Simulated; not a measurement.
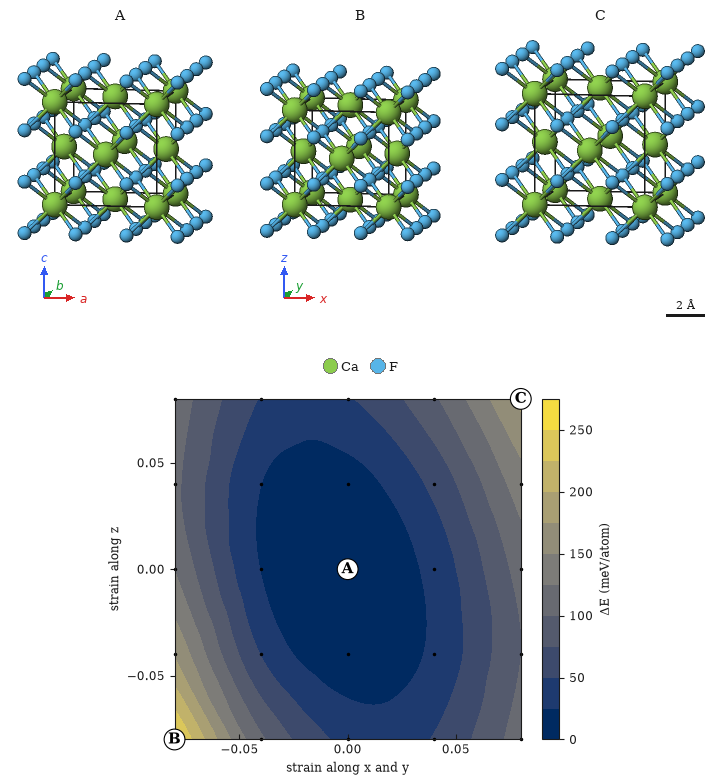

Energy scan for solid CaF₂ (Fm-3m), in which the cell is strained equally along x and y and separately along z, with the atoms kept at their fractional coordinates. x, y and z are the Cartesian axes of the input. The map is interpolated between the computed points (dots). The lettered frames are marked on it. A ball-and-stick model of the conventional cell (4 times the calculation's cell), seen slightly off an axis. Lengths and directions refer to the drawn axes.

Level of theory: DFT r2SCAN, scalar-relativistic, plane waves, PAW. (plane-wave cutoff 500 eV; k-point mesh 8 × 8 × 8; occupations gaussian; smearing width 0.05 eV; no spin polarisation). Energies (free energies at the smearing named) are counted from the cell as listed in its source, which wasn't relaxed.

Q: Where is the lowest point of the map, and what else does it tell?

A: In pairs of (strain along x and y; strain along z): the lowest computed point lies at (0.000, 0.000) (0.0 meV/atom), the highest at (−0.080, −0.080) (257.3 meV/atom). The valley is tilted: raising the in-plane strain is made harder by raising the strain along z. Over the ranges scanned the energy rises more along the first axis, the in-plane strain. The pressure runs from −12.6 GPa at (0.080, 0.080) to 36.2 GPa at (−0.080, −0.080). The frames lie at A (0.000, 0.000): 0.0 meV/atom, B (−0.080, −0.080): 257.3 meV/atom, C (0.080, 0.080): 181.5 meV/atom.

The computed points:

Rows: strain along x and y; columns: strain along z; values in meV/atom.

```
        −0.080  −0.040  0.000  0.040  0.080
−0.080   257.3   173.1  124.5  106.3  114.6
−0.040   104.4    48.8   24.0   25.0   48.4
 0.000    43.4     8.1    0.0   14.4   48.0
 0.040    51.8    30.4   33.5   56.6   96.5
 0.080   112.1    99.8  110.0  138.2  181.5
```

Cost: 25 of the runs behind this (r2SCAN single point; inputs of 3 atoms) took 2.2 to 5.8 s of wall time each (median 4.3 s), on one thread of Arm Neoverse V2. Launch command: `dft run input.yaml --threads 1 --pin off --max-ram 2560MiB --backend cpu --events-out ev --progress --plain --runs-dir out`. The hosts were shared with other jobs. The program was a development build.
